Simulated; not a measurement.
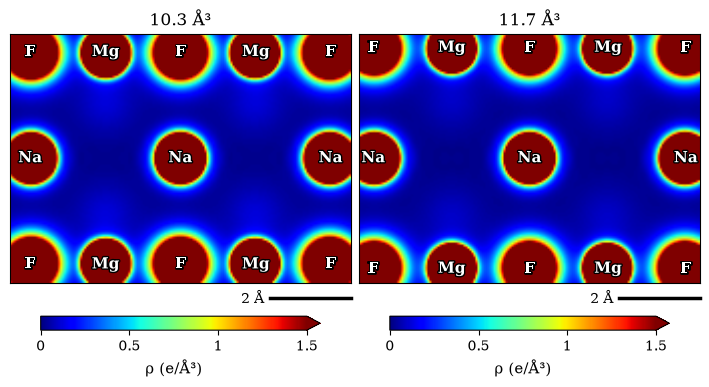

NaMgF₃. The valence electron density of cells scaled evenly to different volumes (given per atom above each panel), on the (110) plane of each (indices in the axes of the cell below), at one length scale and on one colour scale.

The calculation used an electronic-structure code, DFT r2SCAN, scalar-relativistic, plane waves, PAW.

The largest cell:

```cif
data_structure
_symmetry_space_group_name_H-M 'P 1'
_symmetry_Int_Tables_number 1
_cell_length_a 3.8760
_cell_length_b 3.8760
_cell_length_c 3.8760
_cell_angle_alpha 90.000
_cell_angle_beta 90.000
_cell_angle_gamma 90.000
_cell_volume 58.23
loop_
_atom_site_label
_atom_site_type_symbol
_atom_site_fract_x
_atom_site_fract_y
_atom_site_fract_z
_atom_site_occupancy
Na1 Na 0.00000 0.00000 0.00000 1
Mg1 Mg 0.50000 0.50000 0.50000 1
F1 F 0.50000 0.50000 0.00000 1
F2 F 0.00000 0.50000 0.50000 1
F3 F 0.50000 0.00000 0.50000 1
```

| volume (Å³/atom) | Mg–F contact in the plane (Å) | ρ at its midpoint (e/Å³) | pressure (GPa) | gap on the mesh (eV) | 
| --- | --- | --- | --- | --- |
| 10.34 | 1.863 | 0.483 | 13.3 | 7.74 | 
| 10.69 | 1.884 | ? | ? | ? | 
| 11.65 | 1.938 | 0.390 | 0.7 | 7.11 | 

Q: What values belong in the row with question marks?

A: Over the known rows ln ρ falls by 2.85 per Å of Mg–F distance (the line through the two), which gives 0.455 e/Å³ at 1.884 Å; the calculation gives 0.459 e/Å³. For the pressure, a straight line in volume between the neighbouring rows gives 9.9 GPa; the calculation gives 9.2, lower because pressure rises ever faster on compression. For the gap on the mesh, a straight line in volume between the neighbouring rows gives 7.57 eV; the calculation gives 7.55.

Time and hardware: 3 timed runs behind this (r2SCAN single point; inputs of 5 atoms) needed 5.4 to 5.8 s of wall time each, on one thread of Arm Neoverse V1. Launch command: `dft run input.yaml --threads 1 --pin off --max-ram 2560MiB --backend cpu --events-out ev --progress --plain --runs-dir out`. The hosts were shared with other jobs. The program was a development build.
